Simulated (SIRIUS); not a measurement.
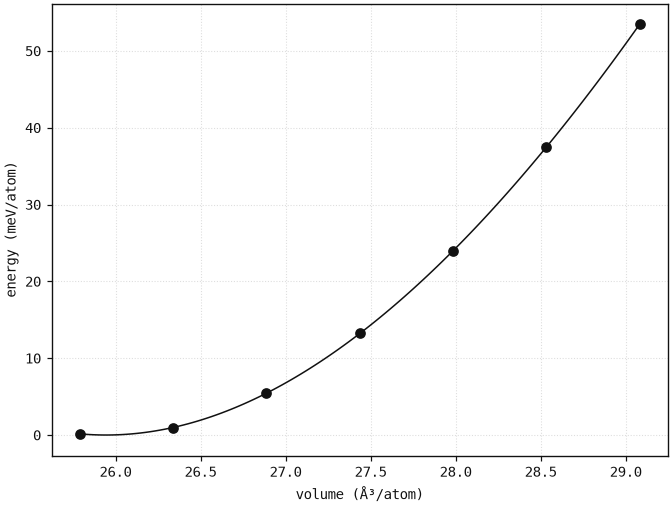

Plotted: energy against volume.

Calculation (SIRIUS 7.12.0): plane-wave DFT, no spin polarisation; energies at scaled volumes of the given cell, shape and fractions fixed, counted from the fit's minimum, third-order Birch-Murnaghan fit. Level: PBEsol.

Q: For which of these solids was it computed?
A. PbS, P-6m2 (No. 187)
B. ZrO₂, Fm-3m (No. 225)
C. Ag, Fm-3m (No. 225)

A: A, PbS: energy from 0.16 meV/atom to 53.48 meV/atom, V0 25.94 Å³/atom, B0 53.7 GPa. The others give: Ag, energy from 0.20 meV/atom to 39.68 meV/atom, V0 16.61 Å³/atom, B0 121 GPa; ZrO₂, energy from 0.11 meV/atom to 45.66 meV/atom, V0 10.81 Å³/atom, B0 255 GPa.

For PbS, limits of the calculation: spin-orbit coupling left out, heavy elements; the atomic fractions, and in a volume scan the shape, are frozen while scaling, which makes layered, chain and framework solids too stiff.

Time and hardware: 3 timed runs behind this (PBEsol equation of state) needed 2.3 to 2.7 min of wall time each, on one thread of AMD EPYC 9R45 (Zen 5) or Intel Xeon Platinum 8488C (Sapphire Rapids). The hosts were shared with other jobs.
